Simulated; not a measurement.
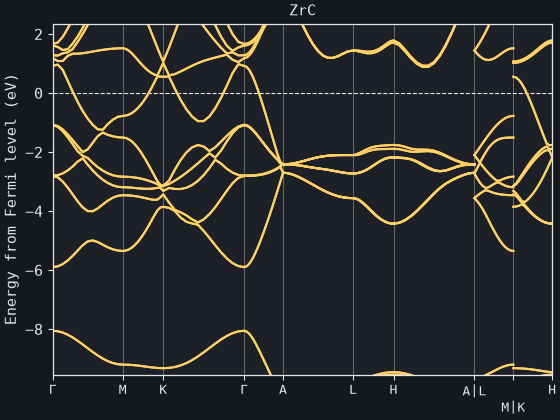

Band structure of NiAs-type ZrC, space group P6_3/mmc (No. 194), 4 atoms in the cell (a = 3.391 Å, c = 5.290 Å (hexagonal axes)). Level of theory: PBEsol, built-in PAW, spin-orbit coupling, no magnetisation, 9×9×5 k mesh, 420 eV cutoff, Fermi-Dirac smearing of 0.05 eV. Energies are counted from the Fermi level.

A metal: 2 spinor bands cross the Fermi level along this path (the two partners of a degenerate pair count as two). Bands cross the Fermi level on Γ–M, M–K, K–Γ, Γ–A and K–H, and not on A–L, L–H, H–A and L–M. At L the nearest levels lie 2.10 eV below and 1.44 eV above the Fermi level.

The PAW data sets were made with another functional. The cell is at −8 GPa in this functional. The usual form of ZrC is rocksalt.

Timing: a run of the PBEsol band structure with spin-orbit coupling behind this took 11 s of wall time on 2 threads of Intel Xeon 6975P-C (Granite Rapids). Shared host; development build.
